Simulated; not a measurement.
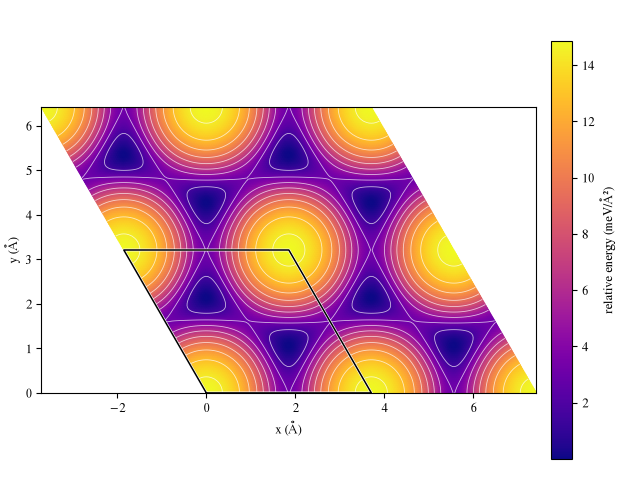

A bilayer of two PtSe₂ sheets (1T type), the upper one turned by 180 degrees about the normal (6 atoms in the cell). The upper layer of a bilayer is slid over the lower one; relaxed at each slide: the heights of all atoms; the origin of the map has Se4 above Se3. Places are given modulo a cell vector. The map is drawn in real space over the plane of the slide. The scan uses a 6 × 6 grid; 7 points were computed and 29 follow by symmetry. Energies are in meV/Å², from the lowest grid point. Method: DFT PBE+D3(BJ), scalar-relativistic, plane waves, PAW. Settings: cutoff 420 eV, k-mesh 9×9×1, gaussian smearing 0.05 eV, no spin polarisation.

Drawn: a smooth colour map with a few white contour lines, the outline of one cell of the 2 × 2 shown. Between grid points the surface is interpolated.

The lowest grid point is at (2/6, 4/6) of the cell vectors; the map holds 2 wells of about this depth. The highest grid point, (0/6, 0/6) of the cell vectors, lies 14.9 meV/Å² above the lowest. On the interpolated surface the easiest way out of the lowest well to a well of about the same depth near (4/6, 2/6) of the cell vectors passes a barrier of about 3.2 meV/Å². Facing atoms of the upper layer at the lowest point: Se above Se of a deeper plane, the Pt behind them above Se; at the highest: Se above Se, the Pt behind them above Pt. The relaxed distance between the facing planes is 2.67 Å at the lowest and 3.59 Å at the highest point.

The scan is repeated rigidly (the distance between the facing planes is held at 3.56 Å); all else is set up alike. At a held distance the lowest stacking need not be the one that binds best once the distance relaxes.

What does this change do to the map?

Answer. The lowest place stays at (2/6, 4/6) of the cell vectors. The span from the lowest to the highest grid point shrinks from 14.9 to 5.1 meV/Å². The easiest pass out of the lowest well goes from about 3.2 to about 0.42 meV/Å² on the interpolated surfaces. In the new map: facing atoms of the upper layer at the lowest point: Se above Se of a deeper plane, the Pt behind them above Se; at the highest: Se above Se, the Pt behind them above Pt.

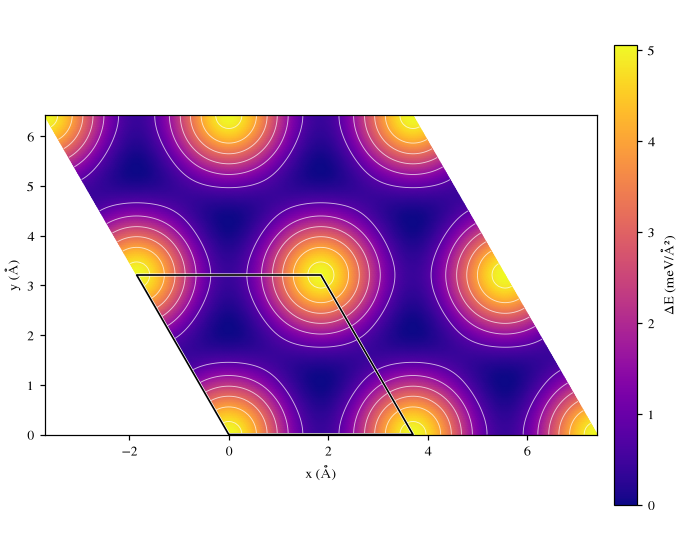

The map after the change, on a colour scale of its own. The picture shows a smooth colour map with a few white contour lines, the outline of one cell of the 2 × 2 shown. Between grid points the surface is interpolated.

PAW datasets: the set soft_1.

Cost: of two timed runs behind this (inputs of 6 atoms), the shorter took 6.5 min of wall time and the longer 20 min, on one thread of Arm Neoverse V2 or Intel Xeon 6975P-C (Granite Rapids). Launch command: `dft run input.yaml --threads 1 --pin off --max-ram 3072MiB --backend cpu --events-out ev --progress --plain --runs-dir out`. The hosts were shared, so the times are rough. The program was a development build.
